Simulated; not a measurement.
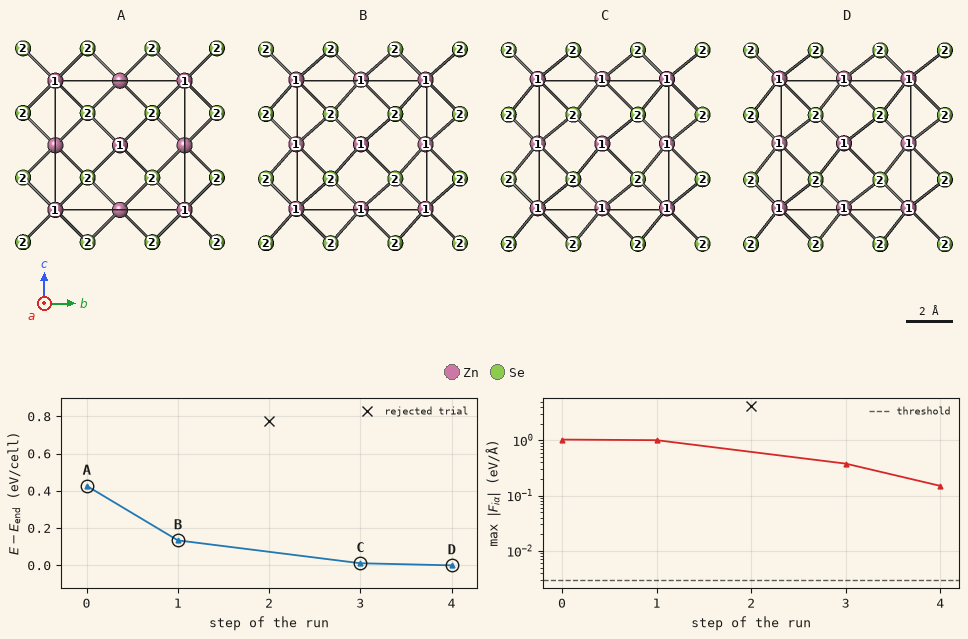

Frames of a relaxation of a crystal of ZnSe (set up in F-43m) (coarse preliminary run), marked on the history of the run. A ball-and-stick model of the conventional cell (4 times the calculation's cell), seen along the a axis. Lengths and directions refer to the drawn axes.

Case: as before, with the keys of group ecut set back to the reference's.

The calculation used DFT r2SCAN, scalar-relativistic, plane waves, PAW.

Input file:
```yaml
crystal:
  lattice:
    - [0.0, 2.8324425407, 2.8324425407]
    - [2.8324425407, 0.0, 2.8324425407]
    - [2.8324425407, 2.8324425407, 0.0]
  atoms:
    - { symbol: Zn, position: [0.0, 0.0, 0.0] }
    - { symbol: Se, position: [0.75, 0.75, 0.75] }
basis:
  ecutwfc: 500
  ecutrho_ratio: 1
kpoints:
  mp_grid: { grid: [3, 1, 1] }
hamiltonian:
  xc: r2scan
scf:
  occupations: { method: tetrahedron_uncorrected }
  mixing: { algorithm: msr1 }
  initial_density: { chi_scale: 0, normalization: atom }
  max_iter: 59
output:
  forces: true
  stress: true
  eigenvalues: true
relax:
  adjacent_minimum: "off"
  f_tol: 0.003
  max_steps: 5
```

Run as
```bash
dft run input.yaml --threads 1 --pin off --max-ram 1331MiB --backend cpu --events-out ev --progress --plain --runs-dir out
```

Question: What happens along the run?

Answer: The relaxation stopped without meeting its thresholds, so the last structure isn't shown to be converged. It used up its limit of 5 steps. The largest moves, 0.15 Å, are those of Zn1 and Se2. Se2 goes along [1 1 −1]. By element the largest moves are Se 0.15 Å, Zn 0.15 Å. The cell stays as it was. Near-neighbour distances that change, for instance: Zn1–Se2 2.453 → 2.150 Å, Zn1–Se2 (another image) 2.453 → 2.570 Å. Among the angles between lasting bonds that change: Se2–Zn1–Se2 109.5° → 102.4°, Zn1–Se2–Zn1 109.5° → 102.4°, Zn1–Se2–Zn1 109.5° → 115.9°. The space group (tolerance 0.01 Å) goes from F-43m (No. 216) to R3m (No. 160). The energy falls by 0.427 eV per cell of the calculation in 3 accepted moves (4 points after the start). The largest force component goes from 1 to 0.15 eV/Å. The line search rejected the trial step at point 2 of the run, counted from 0. The run took of the order of 11 core-seconds on a shared host. From step 0 to 1: Zn and Se atoms move most (0.08 Å), energy −0.293 eV per cell of the calculation. From step 1 to 3: Zn and Se atoms move most (0.05 Å), energy −0.123 eV per cell of the calculation. From step 3 to 4: Zn and Se atoms move most (0.03 Å), energy −11.3 meV per cell of the calculation.

Limits of the set-up: the cutoff lies below the recommended one.
